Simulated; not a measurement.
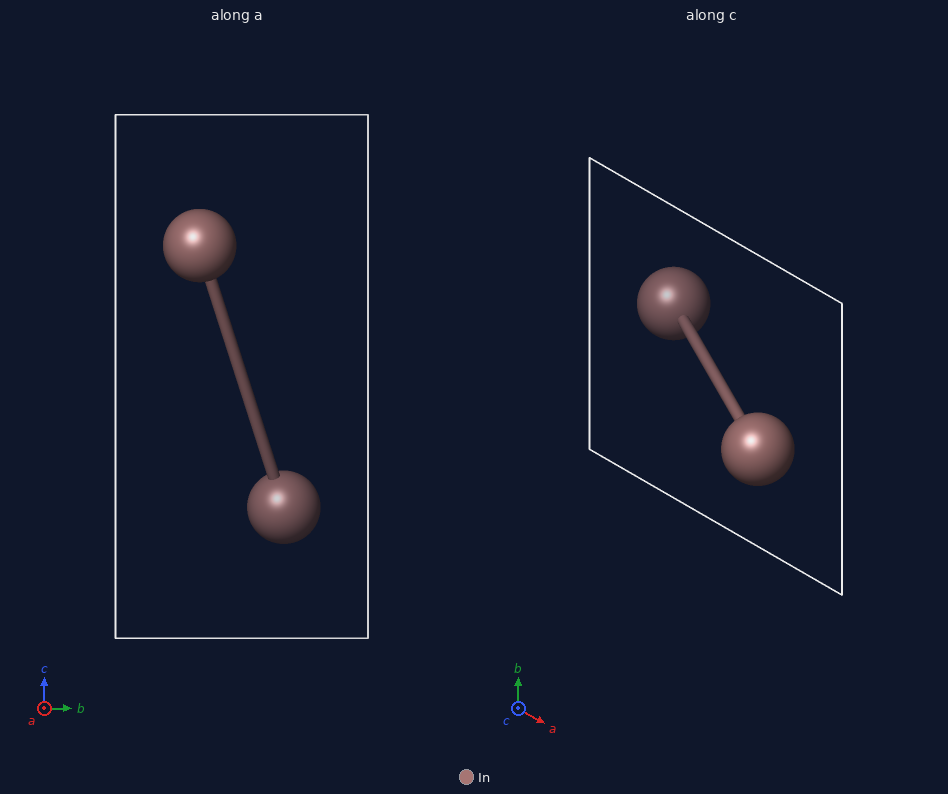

This ball-and-stick model is shown along the a axis and along the c axis. The parallelepiped is the conventional unit cell.

In, space group P6_3/mmc (No. 194), a = 3.07 Å, b = 3.07 Å, c = 5.51 Å, α = 90.00°, β = 90.00°, γ = 120.00°.

Electronic-structure method: DFT PBEsol, scalar-relativistic, plane waves, PAW. Parameters: plane waves to 420 eV, an 18×18×10 mesh of k-points, Gaussian smearing of 0.15 eV, no spin polarisation.

### Is it conducting or gapped at this level?

No gap: in this calculation bands cross the Fermi level.

### How far is the cell from zero pressure?

The computed pressure is 8.7 GPa (compressed: it would expand). The stress isn't hydrostatic: its largest component is 10.2 GPa in size.

Origin of the cell: a structure listed in the Materials Project. The cell was then strained or its atoms displaced on purpose. It went into a calculation with the program.

At this level of theory the cell isn't at rest (compressed, at 9 GPa), so its distances can differ from those at equilibrium, the more so the softer the solid.

Time and hardware: the PBEsol single point behind this (2 atoms in its input) took 7.3 s on one thread (processor not recorded). The program was a development build.
